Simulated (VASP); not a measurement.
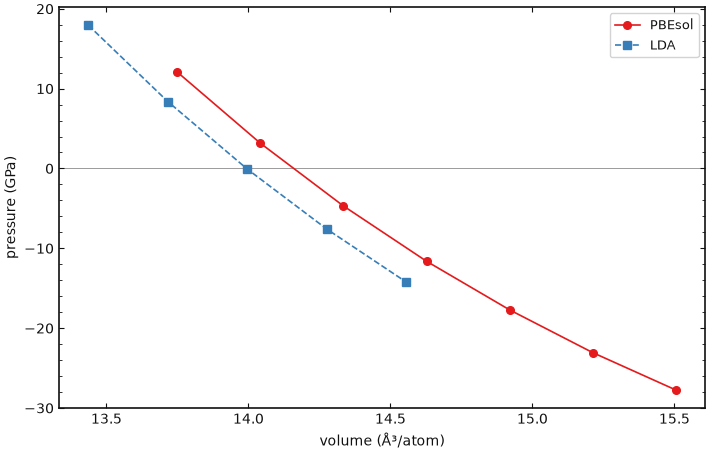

Method: plane-wave DFT, no spin polarisation; energies at scaled volumes of the given cell, shape and fractions fixed, counted from the fit's minimum, third-order Birch-Murnaghan fit (VASP 6.6.1). All runs: no spin polarisation.

occupations Fermi–Dirac; smearing width 0.05 eV; wave cutoff 520 eV.

Figure. Pressure against volume, with one curve for each functional, for Ir (space group P6_3/mmc).

Settings that differ: PBEsol: k mesh 11×11×6, potentials VASP-PAW-PBE-potentials,-recommended; LDA: k mesh 10×10×6, potentials VASP-PAW-LDA-potentials,-recommended.

The fitted equilibrium volumes, smallest first, are LDA 13.996, PBEsol 14.158 Å³/atom. The fitted bulk moduli, smallest first, are PBEsol 385.4, LDA 398.3 GPa. For PBEsol, the pressure falls from 12.07 GPa at volume 13.75 Å³/atom to −27.74 GPa at 15.50 Å³/atom, and changes sign near 14.16 Å³/atom. For LDA, the pressure falls from 17.94 GPa at volume 13.44 Å³/atom to −14.23 GPa at 14.56 Å³/atom, and changes sign near 13.99 Å³/atom.

Note: the atomic fractions, and in a volume scan the shape, are frozen while scaling, which makes layered, chain and framework solids too stiff.

Cost: 14 timed runs behind this (inputs of 2 atoms) took 9.9 s to 4.7 min of wall time each (median 36 s), on one MPI rank of AMD EPYC 7R43 (Zen 3) or Intel Xeon Platinum 8375C (Ice Lake). The hosts were shared, so the times are rough.
